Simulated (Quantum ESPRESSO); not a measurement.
# BN: 7 runs along one coordinate

System: BN (P6₃/mmc, 4 atoms in the cell).
Method: Kohn-Sham DFT of a periodic cell, r2SCAN, SG15 PBE 1.2, no spin polarisation (Quantum ESPRESSO 7.5).

The 7 runs differ only in the geometry, by an even scaling of the cell at fixed fractional positions. The structure derives from an entry of the Crystallography Open Database.

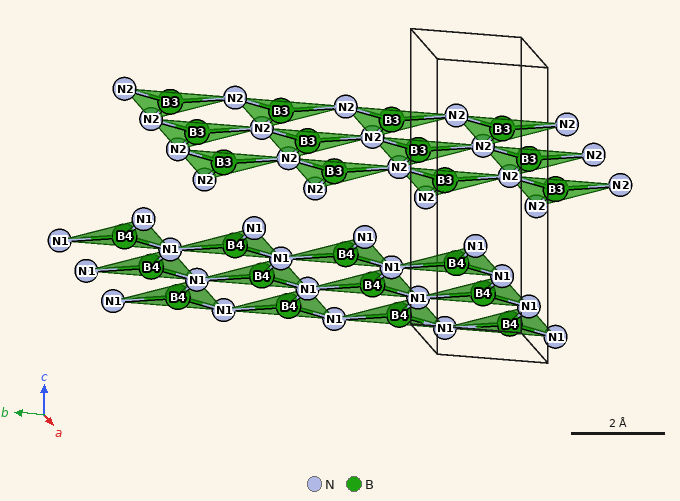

Figure 1. The structure of run 4 (polyhedral view of the cell of the calculation, repeated 3 × 4 × 1, seen at an oblique angle; polyhedra are completed across the faces of the cell; atoms are numbered from 1 in the order of the input). An atom can appear more than once, as a periodic image.

### Input of run 4
```
&CONTROL
  calculation = 'scf'
  prefix = 'pwscf'
  outdir = './tmp'
  pseudo_dir = './pseudo'
  tprnfor = .true.
  tstress = .true.
  disk_io = 'nowf'
/
&SYSTEM
  ibrav = 0
  nat = 4
  ntyp = 2
  ecutwfc = 88
  nbnd = 14
  input_dft = 'r2scan'
  occupations = 'smearing'
  smearing = 'fd'
  degauss = 0.00367493
  nosym = .true.
  nr1 = 36
  nr2 = 36
  nr3 = 96
/
&ELECTRONS
  conv_thr = 1d-08
  electron_maxstep = 120
  mixing_beta = 0.5
/
ATOMIC_SPECIES
N     14.0070 N_ONCV_PBE-1.2.upf
B     10.8100 B_ONCV_PBE-1.2.upf
CELL_PARAMETERS angstrom
   2.4982400000    0.0000000000    0.0000000000
  -1.2491200000    2.1635393048    0.0000000000
   0.0000000000    0.0000000000    6.6357000000
ATOMIC_POSITIONS crystal
N      0.6666666667    0.3333333333    0.2500000000
N      0.3333333333    0.6666666667    0.7500000000
B      0.6666666667    0.3333333333    0.7500000000
B      0.3333333333    0.6666666667    0.2500000000
K_POINTS automatic
9 9 3 0 0 0
```

Command:
```bash
OMP_NUM_THREADS=1 mpirun -n 2 pw.x -nk 2 -in pw.in > pw.out
```

Lattice vectors (Å) and fractional positions of run 4:
```
   2.498240    0.000000    0.000000
  -1.249120    2.163539    0.000000
   0.000000    0.000000    6.635700
N   0.666667  0.333333  0.250000
N   0.333333  0.666667  0.750000
B   0.666667  0.333333  0.750000
B   0.333333  0.666667  0.250000
```

Run 3 differs from it as follows:
```diff
-   2.4982400000    0.0000000000    0.0000000000
-  -1.2491200000    2.1635393048    0.0000000000
-   0.0000000000    0.0000000000    6.6357000000
+   2.4814727834    0.0000000000    0.0000000000
+  -1.2407363917    2.1490184693    0.0000000000
+   0.0000000000    0.0000000000    6.5911637588
```

### Results, with one run withheld

| run | volume per atom (Å³) | free energy per atom, from the lowest run given (meV) | pressure (GPa) | gap on the mesh (eV) |
| --- | --- | --- | --- | --- |
| 1 | 8.429 | 26.18 | 16.62 | 5.18 |
| 2 | 8.608 | 11.06 | 10.46 | 5.15 |
| 3 | 8.787 | ? | ? | ? |
| 4 | 8.967 | 0.00 | −0.29 | 5.09 |
| 5 | 9.146 | 2.97 | −4.97 | 5.06 |
| 6 | 9.325 | 10.95 | −9.25 | 5.03 |
| 7 | 9.505 | 23.52 | −13.16 | 4.99 |

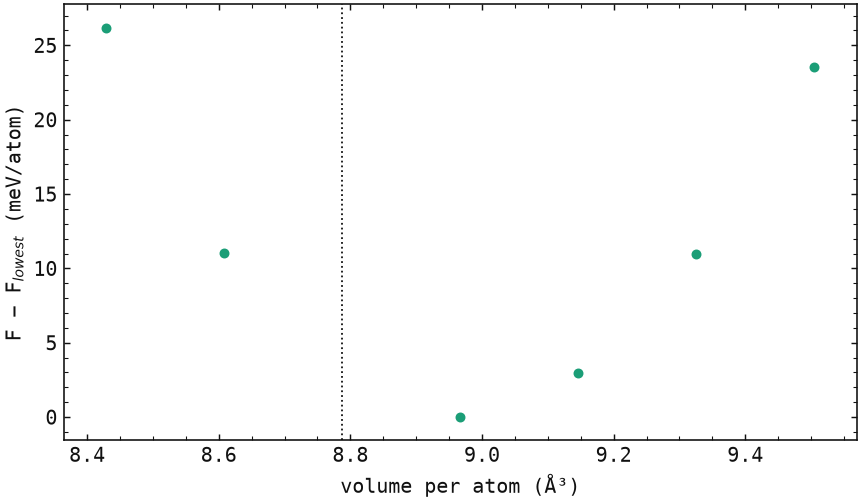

Figure 2. Free energy per atom of the runs given; the dotted line marks run 3.

Estimate the energy of run 3 from the others.

A cubic polynomial in V^(−2/3) (the Birch–Murnaghan form), fitted to the 6 runs given, misses them by at most 0.01 meV per atom. With x = V^(−2/3) − 0.23141 Å⁻², it reads F = 0.05336 − 265.48 x + 2.8816e+05 x² − 2.1641e+05 x³ (meV per atom). At run 3 it gives 2.52 meV per atom, and the run itself gives 2.52. The slope of the fit gives a pressure −dF/dV of 4.86 GPa there, and the run prints 4.84 GPa. The fit has its minimum at 8.956 Å³ per atom, where V d²F/dV² gives 246 GPa. Cell shape and fractional positions are held, so this is the stiffness under even scaling; the relaxed bulk modulus wasn't computed and can be far lower in a crystal of layers, chains or molecules like this one. The gap on the mesh goes, without turning, from 5.18 eV in run 1 to 4.99 eV in run 7; run 3 has 5.12 eV. These are gaps of this functional on this mesh, which can miss the band edges; they aren't the measured gap.

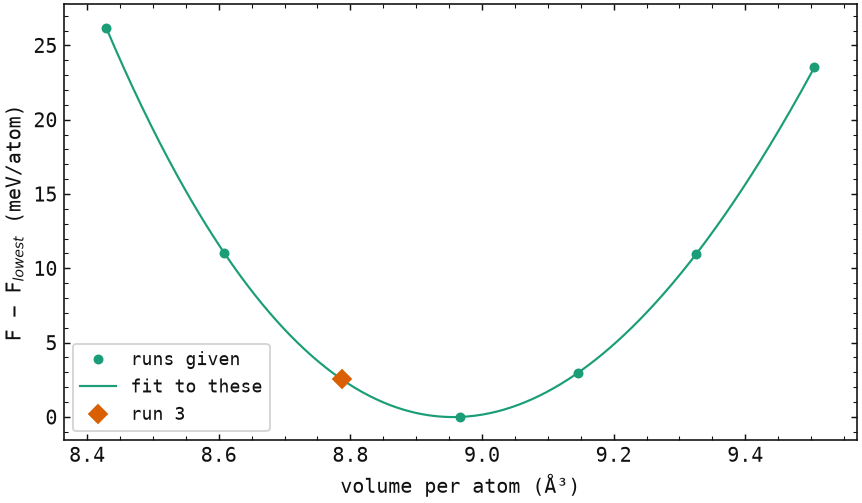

Figure 3. The fit and the withheld run.

### Some lines of the output (run 3)
```
[...]
     total energy              =     -51.36457740 Ry
     total energy              =     -51.48125795 Ry
     total energy              =     -51.48897400 Ry
     total energy              =     -51.48974319 Ry
     total energy              =     -51.48993775 Ry
     total energy              =     -51.48993948 Ry
     total energy              =     -51.48994352 Ry
     total energy              =     -51.48994365 Ry
     total energy              =     -51.48994368 Ry
     the Fermi energy is     7.9346 ev
!    total energy              =     -51.48994368 Ry
     The total energy is F=E-TS. E is the sum of the following terms:
     Computing stress (Cartesian axis) and pressure
          total   stress  (Ry/bohr**3)                   (kbar)     P=       48.44
```

Notes: Further notes kept with the run: potentials made for another functional. Notes on the run: SCF correction compared to forces is large. Points of doubt noted for this run: potentials made for another functional.

Run times: 7 timed runs behind this (r2SCAN single point; inputs of 4 atoms) took 4 to 4.6 min of wall time each (median 4.3 min), on 2 MPI ranks of Arm Neoverse V1. The hosts were shared, so the times are rough.
